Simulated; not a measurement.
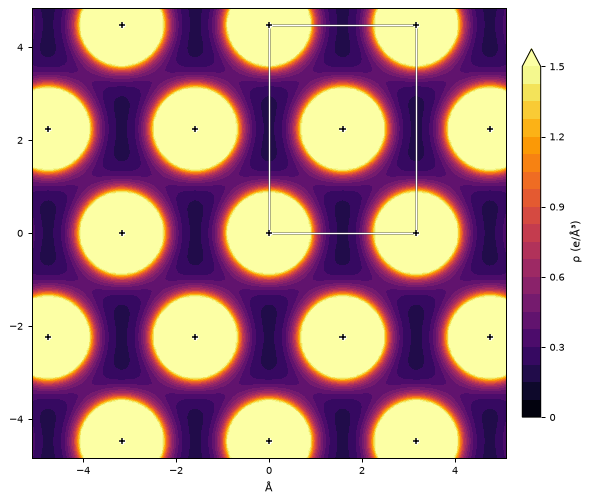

The valence electron density on a plane through atoms (crosses mark nuclei in the plane).

Method: DFT PBEsol, scalar-relativistic, plane waves, PAW.

Candidates:
A. TiAl, a = 2.75 Å, b = 2.75 Å, c = 4.06 Å, α = 90.00°, β = 90.00°, γ = 90.00°. Space group P4/mmm; changed on purpose from its base cell (strain -0.030 along x and y, +0.000 along z, atoms carried along); computed pressure about 3 GPa in this cell; computed without spin polarisation.
B. Pt, a = 3.17 Å, b = 3.17 Å, c = 3.17 Å, α = 90.00°, β = 90.00°, γ = 90.00°. Space group Im-3m; a cell that goes back to a database of computed crystals (as listed there, or changed since), not necessarily the ambient phase; computed pressure about −11 GPa in this cell.
C. Al8Ru3 (slab), a = 3.12 Å, b = 4.75 Å, c = 24.71 Å, α = 90.00°, β = 90.00°, γ = 109.16°. Not relaxed (largest force 0.5 eV/Å); computed without spin polarisation.

Which candidate gave the map?

Answer. Candidate B: Pt on the (110) plane of the conventional cell, which holds Pt. Pt–Pt (2.74 Å): ρ at the midpoint is about 0.39 e/Å³.

Run times: 3 timed runs behind this (PBEsol single point) took 3 to 32 s of wall time each, on one thread of AMD EPYC 9R45 (Zen 5) or Intel Xeon Platinum 8488C (Sapphire Rapids). The hosts were shared with other jobs. The program was a development build.
